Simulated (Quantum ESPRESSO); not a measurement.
**Electronic-structure run, with input and output: TaS$_{2}$ (part 1 of 2)**

- system: TaS$_{2}$ (3 atoms in the cell)
- method: Kohn-Sham DFT of a periodic cell, PBE, spin-orbit coupling, PseudoDojo 0.4 FR PBE standard, no spin polarisation (Quantum ESPRESSO 7.5)

The structure derives from an entry of the Crystallography Open Database.

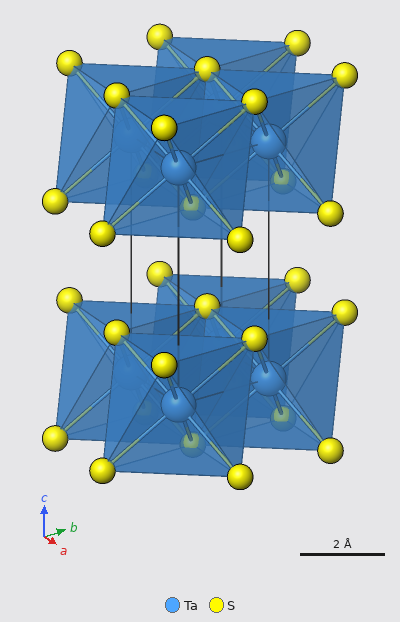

*The structure (polyhedral view of the cell of the calculation, seen slightly off an axis; polyhedra are completed across the faces of the cell).*

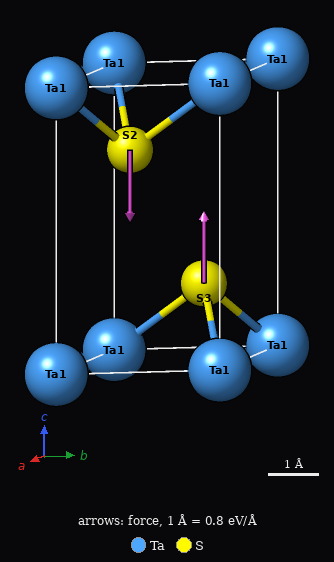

*Forces on the atoms as pink arrows (ball-and-stick view of the cell of the calculation, seen slightly off an axis; atoms are numbered from 1 in the order of the input).*

The largest act on S2, S3 (1.22 eV/Å). The geometry is not a stationary point of this energy.

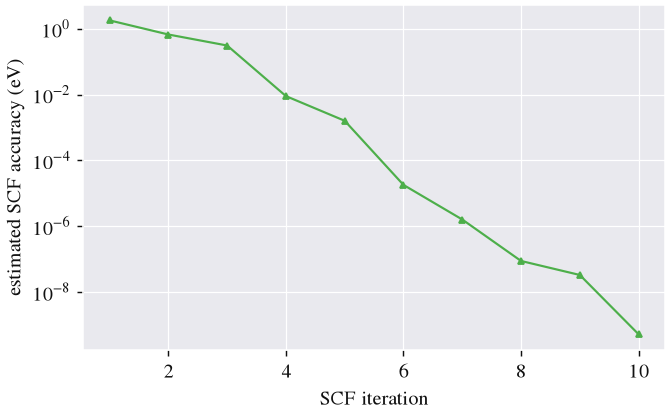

*Convergence of the self-consistent field: estimated SCF accuracy against the iteration.*

The field takes 10 iterations in all.

The input that produced these results follows, with the program's output.

Input:
```
&CONTROL
  calculation = 'scf'
  prefix = 'pwscf'
  outdir = './tmp'
  pseudo_dir = './pseudo'
  tprnfor = .true.
  tstress = .true.
  disk_io = 'low'
/
&SYSTEM
  ibrav = 0
  nat = 3
  ntyp = 2
  ecutwfc = 58
  nbnd = 38
  occupations = 'smearing'
  smearing = 'fd'
  degauss = 0.00367493
  noncolin = .true.
  lspinorb = .true.
/
&ELECTRONS
  conv_thr = 6d-10
  electron_maxstep = 120
  mixing_beta = 0.5
/
ATOMIC_SPECIES
Ta   180.9479 Ta.upf
S     32.0600 S.upf
CELL_PARAMETERS angstrom
   3.3500000000    0.0000000000    0.0000000000
  -1.6750000000    2.9011851027    0.0000000000
   0.0000000000    0.0000000000    5.8600000000
ATOMIC_POSITIONS crystal
Ta     0.0000000000    0.0000000000    0.0000000000
S      0.6666666667    0.3333333333    0.7500000000
S      0.3333333333    0.6666666667    0.2500000000
K_POINTS automatic
9 9 5 0 0 0
```

File bands.in:
```
&CONTROL
  calculation = 'bands'
  prefix = 'pwscf'
  outdir = './tmp'
  pseudo_dir = './pseudo'
  disk_io = 'low'
  verbosity = 'high'
/
&SYSTEM
  ibrav = 0
  nat = 3
  ntyp = 2
  ecutwfc = 58
  nbnd = 38
  occupations = 'smearing'
  smearing = 'fd'
  degauss = 0.00367493
  noncolin = .true.
  lspinorb = .true.
/
&ELECTRONS
  conv_thr = 1d-08
  electron_maxstep = 120
  mixing_beta = 0.5
  diago_full_acc = .true.
/
ATOMIC_SPECIES
Ta   180.9479 Ta.upf
S     32.0600 S.upf
CELL_PARAMETERS angstrom
   3.3500000000    0.0000000000    0.0000000000
  -1.6750000000    2.9011851027    0.0000000000
   0.0000000000    0.0000000000    5.8600000000
ATOMIC_POSITIONS crystal
Ta     0.0000000000    0.0000000000    0.0000000000
S      0.6666666667    0.3333333333    0.7500000000
S      0.3333333333    0.6666666667    0.2500000000
K_POINTS crystal
60
 0.0000000000  0.0000000000  0.0000000000 1
 0.0625000000  0.0000000000  0.0000000000 1
 0.1250000000  0.0000000000  0.0000000000 1
 0.1875000000  0.0000000000  0.0000000000 1
 0.2500000000  0.0000000000  0.0000000000 1
 0.3125000000  0.0000000000  0.0000000000 1
 0.3750000000  0.0000000000  0.0000000000 1
 0.4375000000  0.0000000000  0.0000000000 1
 0.5000000000  0.0000000000  0.0000000000 1
 0.4583333333  0.0833333333  0.0000000000 1
 0.4166666667  0.1666666667  0.0000000000 1
 0.3750000000  0.2500000000  0.0000000000 1
 0.3333333333  0.3333333333  0.0000000000 1
 0.2962962963  0.2962962963  0.0000000000 1
 0.2592592593  0.2592592593  0.0000000000 1
 0.2222222222  0.2222222222  0.0000000000 1
 0.1851851852  0.1851851852  0.0000000000 1
 0.1481481481  0.1481481481  0.0000000000 1
 0.1111111111  0.1111111111  0.0000000000 1
 0.0740740741  0.0740740741  0.0000000000 1
 0.0370370370  0.0370370370  0.0000000000 1
 0.0000000000  0.0000000000  0.0000000000 1
 0.0000000000  0.0000000000  0.1250000000 1
 0.0000000000  0.0000000000  0.2500000000 1
 0.0000000000  0.0000000000  0.3750000000 1
 0.0000000000  0.0000000000  0.5000000000 1
 0.0625000000  0.0000000000  0.5000000000 1
 0.1250000000  0.0000000000  0.5000000000 1
 0.1875000000  0.0000000000  0.5000000000 1
 0.2500000000  0.0000000000  0.5000000000 1
 0.3125000000  0.0000000000  0.5000000000 1
 0.3750000000  0.0000000000  0.5000000000 1
 0.4375000000  0.0000000000  0.5000000000 1
 0.5000000000  0.0000000000  0.5000000000 1
 0.4666666667  0.0666666667  0.5000000000 1
 0.4333333333  0.1333333333  0.5000000000 1
 0.4000000000  0.2000000000  0.5000000000 1
 0.3666666667  0.2666666667  0.5000000000 1
 0.3333333333  0.3333333333  0.5000000000 1
 0.3030303030  0.3030303030  0.5000000000 1
 0.2727272727  0.2727272727  0.5000000000 1
 0.2424242424  0.2424242424  0.5000000000 1
 0.2121212121  0.2121212121  0.5000000000 1
 0.1818181818  0.1818181818  0.5000000000 1
 0.1515151515  0.1515151515  0.5000000000 1
 0.1212121212  0.1212121212  0.5000000000 1
 0.0909090909  0.0909090909  0.5000000000 1
 0.0606060606  0.0606060606  0.5000000000 1
 0.0303030303  0.0303030303  0.5000000000 1
 0.0000000000  0.0000000000  0.5000000000 1
 0.5000000000  0.0000000000  0.5000000000 1
 0.5000000000  0.0000000000  0.3750000000 1
 0.5000000000  0.0000000000  0.2500000000 1
 0.5000000000  0.0000000000  0.1250000000 1
 0.5000000000  0.0000000000  0.0000000000 1
 0.3333333333  0.3333333333  0.0000000000 1
 0.3333333333  0.3333333333  0.1250000000 1
 0.3333333333  0.3333333333  0.2500000000 1
 0.3333333333  0.3333333333  0.3750000000 1
 0.3333333333  0.3333333333  0.5000000000 1
```

Launch command:
```bash
OMP_NUM_THREADS=1 pw.x -in pw.in > pw.out
OMP_NUM_THREADS=1 pw.x -in bands.in > bands.out
```

Output:
```
This program is part of the open-source Quantum ESPRESSO suite
     for quantum simulation of materials; please cite
         "P. Giannozzi et al., J. Phys.:Condens. Matter 21 395502 (2009);
         "P. Giannozzi et al., J. Phys.:Condens. Matter 29 465901 (2017);
         "P. Giannozzi et al., J. Chem. Phys. 152 154105 (2020);
          URL
     in publications or presentations arising from this work. More details at

     Message from routine setup:
     using ibrav=0 with symmetry is DISCOURAGED, use correct ibrav instead

     G-vector sticks info
     --------------------
     sticks:   dense  smooth     PW     G-vecs:    dense   smooth      PW
     Sum         649     649    199                22937    22937    3755

     Using Slab Decomposition

     bravais-lattice index     =            0
     lattice parameter (alat)  =       6.3306  a.u.
     unit-cell volume          =     384.3390 (a.u.)^3
     number of atoms/cell      =            3
     number of atomic types    =            2
     number of electrons       =        25.00
     number of Kohn-Sham states=           38
     kinetic-energy cutoff     =      58.0000  Ry
     charge density cutoff     =     232.0000  Ry
     scf convergence threshold =      6.0E-10
     mixing beta               =       0.5000
     number of iterations used =            8  plain     mixing
     Exchange-correlation= PBE
                           (   1   4   3   4   0   0   0)
     Non magnetic calculation with spin-orbit

     celldm(1)=   6.330583  celldm(2)=   0.000000  celldm(3)=   0.000000
     celldm(4)=   0.000000  celldm(5)=   0.000000  celldm(6)=   0.000000

     crystal axes: (cart. coord. in units of alat)
               a(1) = (   1.000000   0.000000   0.000000 )
               a(2) = (  -0.500000   0.866025   0.000000 )
               a(3) = (   0.000000   0.000000   1.749254 )

     reciprocal axes: (cart. coord. in units 2 pi/alat)
               b(1) = (  1.000000  0.577350 -0.000000 )
               b(2) = (  0.000000  1.154701  0.000000 )
               b(3) = (  0.000000 -0.000000  0.571672 )

     PseudoPot. # 1 for Ta read from file:
     Ta.upf
     Pseudo is Norm-conserving + core correction, Zval = 13.0
     Generated using ONCVPSP code by D. R. Hamann
     Using radial grid of 1484 points, 14 beta functions with:
                l(1) =   0
                l(2) =   0
                l(3) =   1
                l(4) =   1
                l(5) =   1
                l(6) =   1
                l(7) =   2
                l(8) =   2
                l(9) =   2
               l(10) =   2
               l(11) =   3
               l(12) =   3
               l(13) =   3
               l(14) =   3

     PseudoPot. # 2 for S  read from file:
     S.upf
     Pseudo is Norm-conserving + core correction, Zval =  6.0
     Generated using ONCVPSP code by D. R. Hamann
     Using radial grid of 1146 points, 10 beta functions with:
                l(1) =   0
                l(2) =   0
                l(3) =   1
                l(4) =   1
                l(5) =   1
                l(6) =   1
                l(7) =   2
                l(8) =   2
                l(9) =   2
               l(10) =   2

     atomic species   valence    mass     pseudopotential
     Ta               13.00   180.94790     Ta( 1.00)
     S                 6.00    32.06000     S ( 1.00)

     12 Sym. Ops., with inversion, found

   Cartesian axes

     site n.     atom                  positions (alat units)
         1        Ta     tau(   1) = (   0.0000000   0.0000000   0.0000000  )
         2        S      tau(   2) = (   0.5000000   0.2886751   1.3119403  )
         3        S      tau(   3) = (  -0.0000000   0.5773503   0.4373134  )

     number of k points=    50  Fermi-Dirac smearing, width (Ry)=  0.0037
                       cart. coord. in units 2pi/alat
        k(    1) = (   0.0000000   0.0000000   0.0000000), wk =   0.0024691
        k(    2) = (   0.0000000   0.0000000   0.1143345), wk =   0.0049383
        k(    3) = (   0.0000000   0.0000000   0.2286689), wk =   0.0049383
        k(    4) = (   0.0000000   0.1283001   0.0000000), wk =   0.0148148
        k(    5) = (   0.0000000   0.1283001   0.1143345), wk =   0.0148148
        k(    6) = (   0.0000000   0.1283001   0.2286689), wk =   0.0148148
        k(    7) = (   0.0000000   0.2566001   0.0000000), wk =   0.0148148
        k(    8) = (   0.0000000   0.2566001   0.1143345), wk =   0.0148148
        k(    9) = (   0.0000000   0.2566001   0.2286689), wk =   0.0148148
        k(   10) = (   0.0000000   0.3849002   0.0000000), wk =   0.0148148
        k(   11) = (   0.0000000   0.3849002   0.1143345), wk =   0.0148148
        k(   12) = (   0.0000000   0.3849002   0.2286689), wk =   0.0148148
        k(   13) = (   0.0000000   0.5132002   0.0000000), wk =   0.0148148
        k(   14) = (   0.0000000   0.5132002   0.1143345), wk =   0.0148148
        k(   15) = (   0.0000000   0.5132002   0.2286689), wk =   0.0148148
        k(   16) = (   0.1111111   0.1924501   0.0000000), wk =   0.0148148
        k(   17) = (   0.1111111   0.1924501   0.1143345), wk =   0.0296296
        k(   18) = (   0.1111111   0.1924501   0.2286689), wk =   0.0296296
        k(   19) = (   0.1111111   0.3207501   0.0000000), wk =   0.0296296
        k(   20) = (   0.1111111   0.3207501   0.1143345), wk =   0.0296296
        k(   21) = (   0.1111111   0.3207501   0.2286689), wk =   0.0296296
        k(   22) = (   0.1111111   0.4490502   0.0000000), wk =   0.0296296
        k(   23) = (   0.1111111   0.4490502   0.1143345), wk =   0.0296296
        k(   24) = (   0.1111111   0.4490502   0.2286689), wk =   0.0296296
        k(   25) = (   0.1111111   0.5773503   0.0000000), wk =   0.0148148
        k(   26) = (   0.1111111   0.5773503   0.1143345), wk =   0.0296296
        k(   27) = (   0.1111111   0.5773503   0.2286689), wk =   0.0296296
        k(   28) = (   0.2222222   0.3849002   0.0000000), wk =   0.0148148
        k(   29) = (   0.2222222   0.3849002   0.1143345), wk =   0.0296296
        k(   30) = (   0.2222222   0.3849002   0.2286689), wk =   0.0296296
        k(   31) = (   0.2222222   0.5132002   0.0000000), wk =   0.0296296
        k(   32) = (   0.2222222   0.5132002   0.1143345), wk =   0.0296296
        k(   33) = (   0.2222222   0.5132002   0.2286689), wk =   0.0296296
        k(   34) = (   0.3333333   0.5773503   0.0000000), wk =   0.0049383
        k(   35) = (   0.3333333   0.5773503   0.1143345), wk =   0.0098765
        k(   36) = (   0.3333333   0.5773503   0.2286689), wk =   0.0098765
        k(   37) = (   0.0000000   0.1283001  -0.1143345), wk =   0.0148148
        k(   38) = (   0.0000000   0.1283001  -0.2286689), wk =   0.0148148
        k(   39) = (   0.0000000   0.2566001  -0.1143345), wk =   0.0148148
        k(   40) = (   0.0000000   0.2566001  -0.2286689), wk =   0.0148148
        k(   41) = (   0.0000000   0.3849002  -0.1143345), wk =   0.0148148
        k(   42) = (   0.0000000   0.3849002  -0.2286689), wk =   0.0148148
        k(   43) = (   0.0000000   0.5132002  -0.1143345), wk =   0.0148148
        k(   44) = (   0.0000000   0.5132002  -0.2286689), wk =   0.0148148
        k(   45) = (  -0.1111111   0.3207501  -0.1143345), wk =   0.0296296
        k(   46) = (  -0.1111111   0.3207501  -0.2286689), wk =   0.0296296
        k(   47) = (  -0.1111111   0.4490502  -0.1143345), wk =   0.0296296
        k(   48) = (  -0.1111111   0.4490502  -0.2286689), wk =   0.0296296
        k(   49) = (  -0.2222222   0.5132002  -0.1143345), wk =   0.0296296
        k(   50) = (  -0.2222222   0.5132002  -0.2286689), wk =   0.0296296

     Dense  grid:    22937 G-vectors     FFT dimensions: (  32,  32,  54)

     Initial potential from superposition of free atoms

     starting charge      24.9990, renormalised to      25.0000
     Starting wfcs are   36 randomized atomic wfcs +    2 random wfcs

     Self-consistent Calculation

     iteration #  1     ecut=    58.00 Ry     beta= 0.50
     Davidson diagonalization with overlap
     ethr =  1.00E-02,  avg # of iterations =  5.1

     Threshold (ethr) on eigenvalues was too large:
     Diagonalizing with lowered threshold

     Davidson diagonalization with overlap
     ethr =  4.85E-04,  avg # of iterations =  2.2

     total energy              =    -174.80196633 Ry
     estimated scf accuracy    <       0.12877382 Ry

     iteration #  2     ecut=    58.00 Ry     beta= 0.50
     Davidson diagonalization with overlap
     ethr =  5.15E-04,  avg # of iterations =  2.0

     total energy              =    -174.81536175 Ry
     estimated scf accuracy    <       0.04929059 Ry

     iteration #  3     ecut=    58.00 Ry     beta= 0.50
     Davidson diagonalization with overlap
     ethr =  1.97E-04,  avg # of iterations =  2.9

     total energy              =    -174.82759593 Ry
     estimated scf accuracy    <       0.02253563 Ry

     iteration #  4     ecut=    58.00 Ry     beta= 0.50
     Davidson diagonalization with overlap
     ethr =  9.01E-05,  avg # of iterations =  1.5

     total energy              =    -174.83054278 Ry
     estimated scf accuracy    <       0.00065983 Ry

     iteration #  5     ecut=    58.00 Ry     beta= 0.50
     Davidson diagonalization with overlap
     ethr =  2.64E-06,  avg # of iterations =  6.2

     total energy              =    -174.83061560 Ry
     estimated scf accuracy    <       0.00012121 Ry

     iteration #  6     ecut=    58.00 Ry     beta= 0.50
     Davidson diagonalization with overlap
     ethr =  4.85E-07,  avg # of iterations =  1.9

     total energy              =    -174.83063884 Ry
     estimated scf accuracy    <       0.00000130 Ry

     iteration #  7     ecut=    58.00 Ry     beta= 0.50
     Davidson diagonalization with overlap
     ethr =  5.20E-09,  avg # of iterations =  3.9

     total energy              =    -174.83063957 Ry
     estimated scf accuracy    <       0.00000012 Ry

     iteration #  8     ecut=    58.00 Ry     beta= 0.50
     Davidson diagonalization with overlap
     ethr =  4.88E-10,  avg # of iterations =  2.4

     total energy              =    -174.83063961 Ry
     estimated scf accuracy    <          6.5E-09 Ry

     iteration #  9     ecut=    58.00 Ry     beta= 0.50
     Davidson diagonalization with overlap
     ethr =  2.60E-11,  avg # of iterations =  3.5

     total energy              =    -174.83063961 Ry
     estimated scf accuracy    <          2.4E-09 Ry

     iteration # 10     ecut=    58.00 Ry     beta= 0.50
     Davidson diagonalization with overlap
     ethr =  9.64E-12,  avg # of iterations =  2.0

     End of self-consistent calculation

          k = 0.0000 0.0000 0.0000 (  2901 PWs)   bands (ev):

   -57.9142 -57.9142 -30.7919 -30.7919 -22.1282 -22.1282 -22.0644 -22.0644
    -4.5055  -4.5055  -2.4254  -2.4254   3.6708   3.6708   6.3378   6.3378
     6.4264   6.4264   9.2736   9.2736   9.7779   9.7779   9.9120   9.9120
    10.5877  10.5877  10.7081  10.7081  11.0720  11.0720  14.7329  14.7329
    14.7921  14.7921  15.7968  15.7968  16.2248  16.2248

          k = 0.0000 0.0000 0.1143 (  2889 PWs)   bands (ev):

   -57.9142 -57.9142 -30.7919 -30.7919 -22.1283 -22.1283 -22.0644 -22.0644
    -4.4275  -4.4275  -2.5860  -2.5860   4.0117   4.0117   6.3472   6.3472
     6.4364   6.4364   8.4615   8.4615   9.7180   9.7180   9.8624   9.8624
    10.6471  10.6471  10.6977  10.6977  11.4969  11.4969  14.8727  14.8727
    14.9284  14.9284  15.8085  15.8085  16.7304  16.7304

          k = 0.0000 0.0000 0.2287 (  2865 PWs)   bands (ev):

   -57.9142 -57.9142 -30.7919 -30.7919 -22.1284 -22.1284 -22.0643 -22.0643
    -4.2722  -4.2722  -2.8653  -2.8653   4.7398   4.7398   6.3629   6.3629
     6.4532   6.4532   7.3075   7.3075   9.6424   9.6424   9.7850   9.7850
    10.6476  10.6476  10.6806  10.6806  11.8961  11.8961  15.1115  15.1115
    15.1639  15.1639  16.0014  16.0014  17.5793  17.5793

          k = 0.0000 0.1283 0.0000 (  2877 PWs)   bands (ev):

   -57.9126 -57.9126 -30.7986 -30.7986 -22.1342 -22.1342 -22.0909 -22.0909
    -4.3136  -4.3136  -2.4357  -2.4357   3.8997   3.8997   6.0817   6.0817
     6.4864   6.4864   8.5680   8.5680   9.1746   9.1746   9.4247   9.4247
    10.6781  10.6781  11.3111  11.3111  11.5222  11.5222  14.3951  14.3951
    14.7448  14.7448  16.7643  16.7643  17.0026  17.0026

          k = 0.0000 0.1283 0.1143 (  2888 PWs)   bands (ev):

   -57.9126 -57.9126 -30.7987 -30.7987 -22.1342 -22.1342 -22.0909 -22.0909
    -4.2382  -4.2382  -2.5783  -2.5783   4.1944   4.1944   6.0630   6.0630
     6.4775   6.4775   8.4223   8.4223   8.8129   8.8129   9.2365   9.2365
    10.7419  10.7419  11.3671  11.3671  11.9194  11.9194  14.5410  14.5410
    14.6760  14.6760  16.6199  16.6199  17.5291  17.5291

          k = 0.0000 0.1283 0.2287 (  2867 PWs)   bands (ev):

   -57.9126 -57.9126 -30.7987 -30.7987 -22.1343 -22.1343 -22.0909 -22.0909
    -4.0825  -4.0825  -2.8399  -2.8399   4.8895   4.8895   5.8440   5.8440
     6.4940   6.4940   7.9015   7.9015   8.4624   8.4624   9.1510   9.1510
    10.7894  10.7894  11.3660  11.3660  12.3530  12.3530  14.5988  14.5988
    14.8963  14.8963  16.7908  16.7908  18.0785  18.0785

          k = 0.0000 0.2566 0.0000 (  2877 PWs)   bands (ev):

   -57.9087 -57.9087 -30.8158 -30.8158 -22.1930 -22.1930 -22.1126 -22.1126
    -3.7943  -3.7943  -2.4583  -2.4583   4.5081   4.5081   5.6551   5.6551
     6.6526   6.6526   6.7652   6.7652   8.5313   8.5313   9.0607   9.0607
    10.3264  10.3264  12.0059  12.0059  12.2215  12.2215  14.7721  14.7721
    14.9592  14.9592  17.6630  17.6630  18.2467  18.2467

          k = 0.0000 0.2566 0.1143 (  2875 PWs)   bands (ev):

   -57.9087 -57.9087 -30.8158 -30.8158 -22.1930 -22.1930 -22.1127 -22.1127
    -3.7403  -3.7403  -2.5365  -2.5365   4.5312   4.5312   5.7995   5.7995
     6.5770   6.5770   6.6533   6.6533   8.6018   8.6018   9.0722   9.0722
    10.2078  10.2078  12.1434  12.1434  12.6298  12.6298  14.4971  14.4971
    14.7081  14.7081  17.2400  17.2400  17.8744  17.8744

          k = 0.0000 0.2566 0.2287 (  2857 PWs)   bands (ev):
```

The PBE band structure with spin-orbit coupling behind this (3 atoms in its input) took 5.3 min on one thread of AMD EPYC 7B13 (Zen 3). The host was shared with other jobs, which can slow a run.
